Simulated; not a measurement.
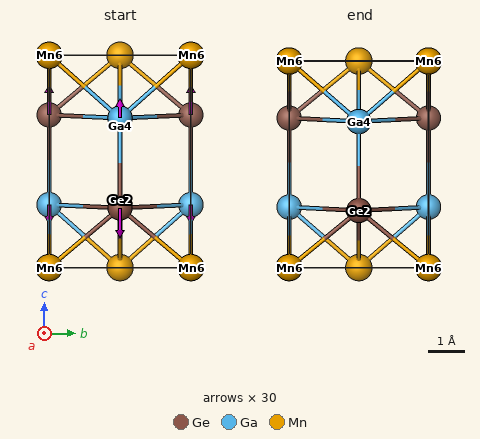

The structure of a crystal of MnGaGe (set up in P4/nmm) before (left) and after (right) a relaxation, at one scale. The purple arrows give the displacements (the part carried along by the change of the cell is left out), magnified 30 times.

A ball-and-stick model of the cell of the calculation, seen along the a axis.

The run lets cell and atoms move.

All numbers below come from Kohn-Sham DFT of a periodic cell, PBEsol, built-in PAW.

Input
```yaml
crystal:
  lattice:
    - [3.945957, 0.0, 0.0]
    - [0.0, 3.945957, 0.0]
    - [0.0, 0.0, 5.910882]
  atoms:
    - { symbol: Ge, position: [0.5, 0.0, 0.719053] }
    - { symbol: Ge, position: [0.0, 0.5, 0.280947] }
    - { symbol: Ga, position: [0.5, 0.0, 0.296227] }
    - { symbol: Ga, position: [0.0, 0.5, 0.703773] }
    - { symbol: Mn, position: [0.5, 0.5, 0.0], spin: 4.0 }
    - { symbol: Mn, position: [0.0, 0.0, 0.0], spin: 4.0 }
hamiltonian:
  xc: pbesol
  pseudopotentials: { kind: paw }
magnetization:
  spin_polarized: true
kpoints:
  mp_grid: { grid: [7, 7, 5] }
scf:
  occupations: { method: fermi_dirac, width: 0.05 }
output:
  forces: true
  stress: true
  eigenvalues: true
relax:
  f_tol: 0.01
  max_steps: 40
  cell: { stress_tol: 0.05 }
```

Run as
```bash
dft run input.yaml --threads 2 --pin off --max-ram 5632MiB --backend cpu --events-out ev --progress --plain --runs-dir out
```

### Describe what moved and what it gained.

The largest moves relative to the cell, 0.028 Å, are those of Ge atoms. Largest moves by element: Ge 0.028 Å, Ga 0.019 Å. Mn stays in place. Cell: a = b 3.946 → 3.879 Å (−1.7 %), c 5.911 → 5.752 Å (−2.7 %). Volume −5.9 %. Among the contacts that change: Ge–Mn 2.579 → 2.507 Å, Ga–Mn 2.638 → 2.570 Å, Mn–Mn 2.790 → 2.743 Å, Ga–Ge 2.792 → 2.745 Å. The space group stays P4/nmm (No. 129). Over 4 accepted moves (5 points after the start) the energy falls by 0.134 eV per cell of the calculation. Largest force component: 0.31 eV/Å at the start, 0.00071 eV/Å at the end. Pressure: −6.20 GPa at the start and 0.00 GPa at the end. At 1 point the geometry stayed and the basis and grid were re-selected for the new cell (energy shift of 1.5 meV per cell of the calculation at most each time).

Limits of the set-up: only the magnetic order of this start and cell was tried (total moment 3.4 μB per cell).

Time and hardware: the PBEsol cell relaxation behind this (6 atoms in its input) took 62 s on 2 threads of Intel Xeon Platinum 8488C (Sapphire Rapids), with a peak memory of 0.65 GiB. The host was shared, so the time is rough. The program was a development build.
